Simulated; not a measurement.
## Electronic structure of CoSn$_{3}$S$_{3}$ (slab) in real space

Input file:

```
crystal:
  lattice:
    - [4.058373477, 0.0, 0.0]
    - [0.0, 4.058373477, 0.0]
    - [0.0, 0.0, 24.7394068123]
  atoms:
    - { symbol: Sn, position: [0.0, 0.0, 0.3435813988] }
    - { symbol: S, position: [0.5, 0.5, 0.3435813988] }
    - { symbol: Sn, position: [0.5, 0.5, 0.4552091418] }
    - { symbol: S, position: [0.0, 0.0, 0.4556306218] }
    - { symbol: Sn, position: [0.0, 0.0, 0.5676312434] }
    - { symbol: S, position: [0.5, 0.5, 0.5659907898] }
    - { symbol: Co, position: [0.0, 0.0, 0.6751520106], spin: 3.0 }
basis:
  ecutwfc: 420
kpoints:
  mp_grid: { grid: [7, 7, 1] }
hamiltonian:
  xc: pbesol
scf:
  occupations: { method: gaussian, width: 0.05 }
output:
  forces: true
  eigenvalues: true
  populations: true
  write_density: true
  write_potential: true
  elf: true
  volumetric_format: npy
magnetization:
  spin_polarized: true
relax:
  adjacent_minimum: "off"
  f_tol: 0.03
  max_steps: 70
  constraints: [{ sites: [0, 1] }]
efield:
  axis: 3
  dipole_correction: true
  ramp_width: 0.04
```

Run with:

```sh
dft run input.yaml --threads 2 --pin off --max-ram 5120MiB --backend cpu --events-out ev --progress --plain --runs-dir out
```

The fields are those of the run's last geometry, not of the input's.

Spin-polarised.

All numbers below come from DFT PBEsol, scalar-relativistic, plane waves, PAW.

Core electrons are frozen (PAW), and the valence fields are smoothed inside the atomic spheres.

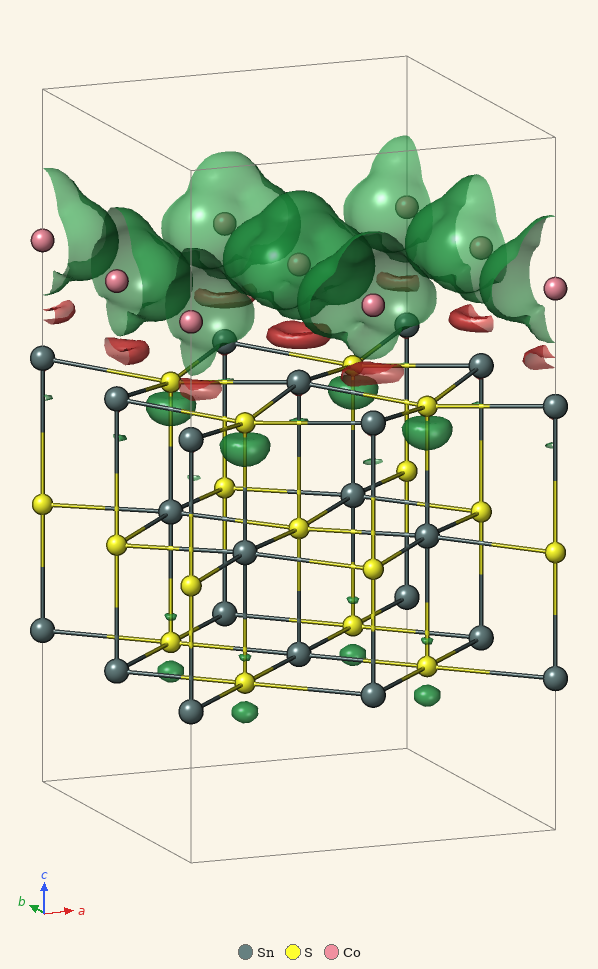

Figure 1. Isosurfaces of the spin density at +0.015 (green) and −0.015 e/Å³ (red), seen slightly off an axis. Sticks mark near contacts.

> Where is the spin, and how is it ordered?

The largest spin moments sit on Co: +2.0 μB in one cell of 7 atoms, with smaller moments on other sites: S (up to +0.05 μB): a single local moment. The cell of the calculation (7 atoms) carries 2.4 μB of net spin moment.

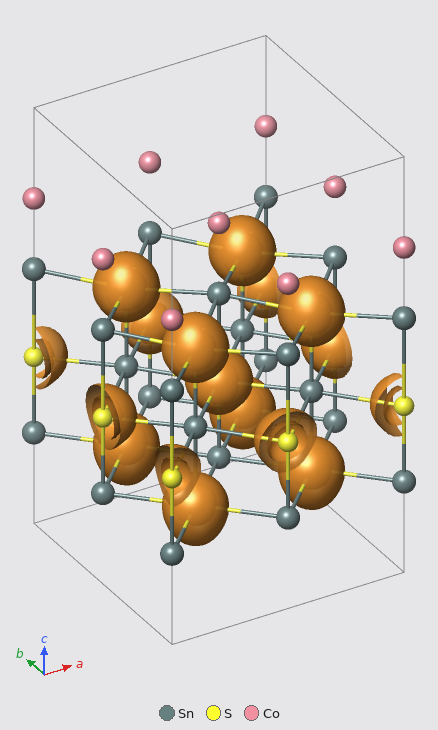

Figure 2. Isosurface of the ELF at 0.8 (orange), seen at an oblique angle. Only the valence region is drawn (cores and ρ < 0.01 e/Å³ removed). Sticks mark near contacts.

> Where are the electrons localised?

The ELF exceeds this value in three regions wrapped around S (the valence shell of each), counted in one cell of 7 atoms. Counts are for one cell; the picture repeats the cell along the surface. Along the contacts the grid gives the following. Co–Sn (2.49 Å): the ELF is about 0.40 at the midpoint. Sn–S (2.67 Å): the ELF peaks at about 0.85 in the valence shell of S, 0.9 Å from its nucleus, and is about 0.50 at the midpoint.

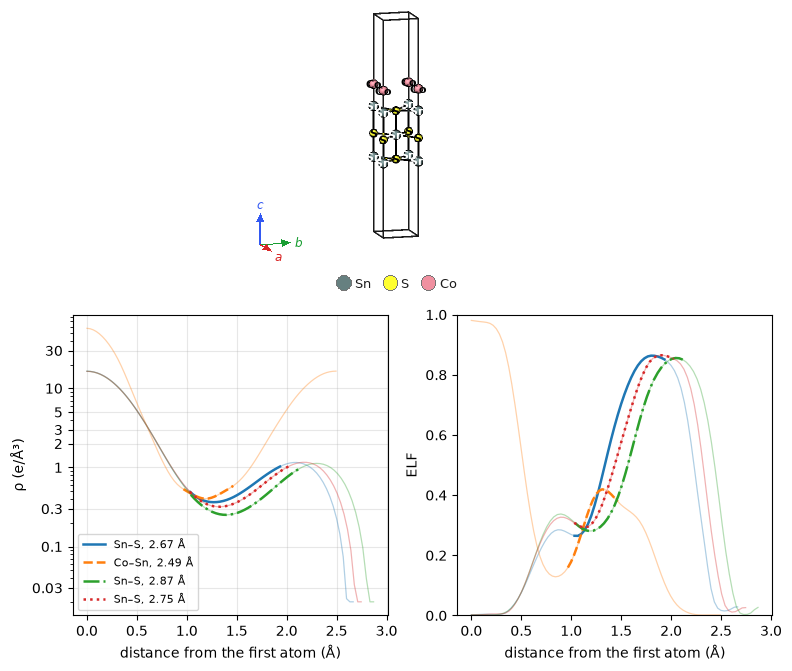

Figure 3. Valence pseudo-density and ELF along straight lines between neighbouring atoms. Thin, pale parts lie inside the atomic spheres. The structure is drawn too.

> Compare the contacts.

Sn–S (2.67 Å): the density is about 0.37 e/Å³ at the midpoint; the ELF peaks at about 0.85 in the valence shell of S, 0.9 Å from its nucleus, and is about 0.50 at the midpoint.
Co–Sn (2.49 Å): ρ at the midpoint is about 0.41 e/Å³; the ELF is about 0.40 at the midpoint.
Sn–S (2.87 Å): ρ is about 0.25 e/Å³ halfway; the ELF peaks at about 0.85 in the valence shell of S, 0.8 Å from its nucleus, and drops to about 0.30 between the two atoms.
Sn–S (2.75 Å): the density is about 0.32 e/Å³ at the midpoint; the ELF peaks at about 0.85 in the valence shell of S, 0.9 Å from its nucleus, and drops to about 0.30 between the two atoms.

> Does the calculation make it a metal, or give it a gap?

It is gapless in this calculation (a metal or semimetal).

Run time: the PBEsol relaxation behind this (7 atoms in its input) took 1.9 min of wall time on 2 threads of AMD EPYC 7R32 (Zen 2), with a peak memory of 0.9 GiB. The host was shared with other jobs. The program was a development build.
